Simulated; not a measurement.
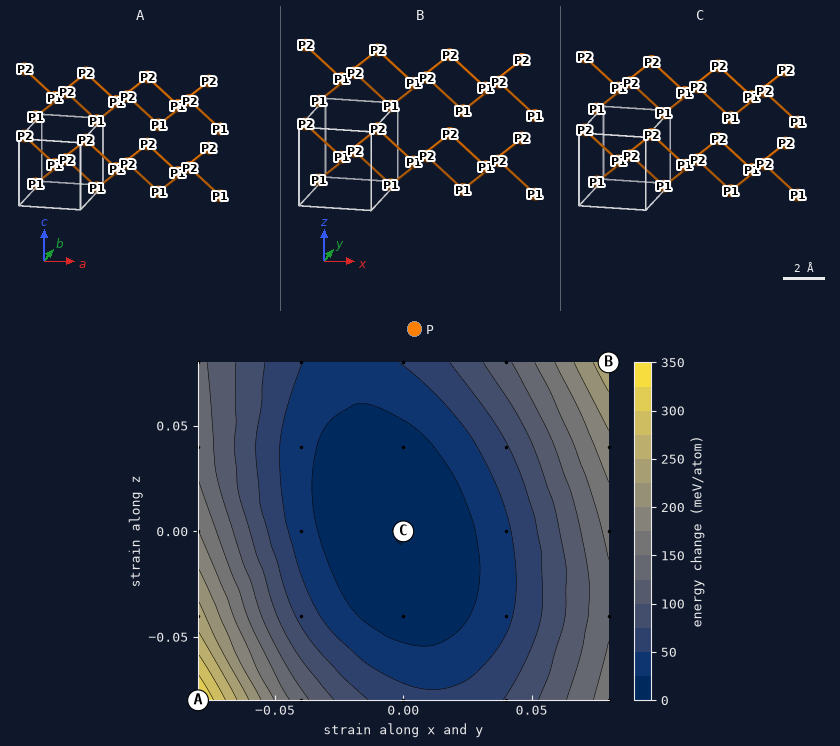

Solid P (Imma): the cell is strained equally along x and y and separately along z, with the atoms kept at their fractional coordinates. x, y and z are the Cartesian axes of the input. The map is interpolated between the computed points (dots). The lettered frames are marked on it. Style: ball-and-stick. Shown: the conventional cell (2 times the calculation's cell), repeated 3 × 1 × 2 with one cell outlined, slightly off an axis. Lengths and directions refer to the drawn axes.

Computed with an electronic-structure code, DFT PBEsol, scalar-relativistic, plane waves, PAW. Set-up: plane-wave cutoff 420 eV; k-point mesh 18 × 18 × 18; occupations gaussian; smearing width 0.15 eV; no spin polarisation. Energies (free energies at the smearing named) are counted from the cell as listed in its source, which wasn't relaxed.

Q: What does the map show?

A: In pairs of (strain along x and y; strain along z): the lowest computed point lies at (0.000, 0.000) (0 meV/atom), the highest at (−0.080, −0.080) (332 meV/atom). The valley is tilted: raising the in-plane strain is made harder by raising the strain along z. Over the ranges scanned the energy rises more along the first axis, the in-plane strain. The pressure runs from −15.2 GPa at (0.080, 0.080) to 38.4 GPa at (−0.080, −0.080). The frames lie at A (−0.080, −0.080): 332 meV/atom, B (0.080, 0.080): 244 meV/atom, C (0.000, 0.000): 0 meV/atom.

The computed points:

Rows: strain along x and y; columns: strain along z; values in meV/atom.

|  | −0.080 | −0.040 | 0.000 | 0.040 | 0.080 |
| --- | --- | --- | --- | --- | --- |
| −0.080 | 332 | 237 | 176 | 142 | 133 |
| −0.040 | 135 | 69 | 38 | 34 | 51 |
| 0.000 | 60 | 12 | 0 | 15 | 51 |
| 0.040 | 77 | 45 | 46 | 73 | 120 |
| 0.080 | 163 | 146 | 157 | 191 | 244 |

Time and hardware: 25 of the runs behind this (PBEsol single point; inputs of 2 atoms) took 8.2 to 18 s of wall time each (median 11 s), on one thread of Intel Xeon Platinum 8488C (Sapphire Rapids). Launch command: `dft run input.yaml --threads 1 --pin off --max-ram 2560MiB --backend cpu --events-out ev --progress --plain --runs-dir out`. The hosts were shared, and the program was a development build.
